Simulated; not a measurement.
The coordinates of a crystal:

```cif
data_structure
_symmetry_space_group_name_H-M 'P 1'
_symmetry_Int_Tables_number 1
_cell_length_a 3.7931
_cell_length_b 3.7931
_cell_length_c 3.7931
_cell_angle_alpha 90.000
_cell_angle_beta 90.000
_cell_angle_gamma 90.000
_cell_volume 54.57
loop_
_atom_site_label
_atom_site_type_symbol
_atom_site_fract_x
_atom_site_fract_y
_atom_site_fract_z
_atom_site_occupancy
Na1 Na 0.00000 0.00000 0.00000 1
Nb1 Nb 0.50000 0.50000 0.50000 1
O1 O 0.50000 0.50000 0.00000 1
O2 O 0.00000 0.50000 0.50000 1
O3 O 0.50000 0.00000 0.50000 1
```

> What would you see if this were drawn?

The solid is NaNbO$_{3}$. Space group: Pm-3m (No. 221). Lattice: primitive cubic. Type of structure: cubic perovskite. With Z = 1, the cell contains 1 Na, 1 Nb, 3 O. Na is linked to twelve O in a cuboctahedral arrangement at 2.68 Å. Nb sits among six O in an octahedral arrangement at 1.90 Å. The neighbours of O are four Na and two Nb in a distorted octahedral arrangement (2.68 Å to Na, 1.90 Å to Nb). The bonds build a three-dimensional framework.

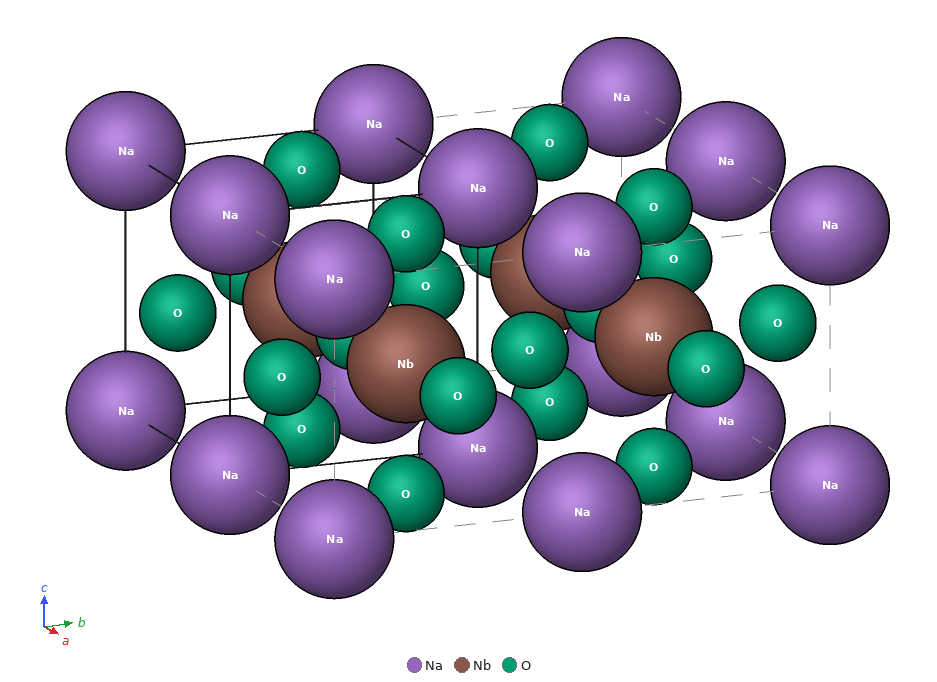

Spheres-only representation of a periodic structure, projected slightly off an axis. The drawing covers 2×2×1 cells, and the solid lines enclose one conventional unit cell. Colours: sodium purple, niobium brown, oxygen teal.

It derives from a structure as deposited in the Crystallography Open Database. It was relaxed with DFT PBE, scalar-relativistic, plane waves, PAW under a constraint or pressure on the cell, so some stress remains.

At this level of theory the cell isn't at rest (compressed, at 35 GPa), so its distances can differ from those at equilibrium, the more so the softer the solid.

Cost: the PBE cell relaxation behind this (5 atoms in its input) took 45 s of wall time on one thread of Arm Neoverse N1. Command: `dft run input.yaml --threads 1 --pin off --max-ram 1228MiB --backend cpu --events-out ev --progress --plain --runs-dir out`. The host was shared, so the time is rough. The program was a development build.
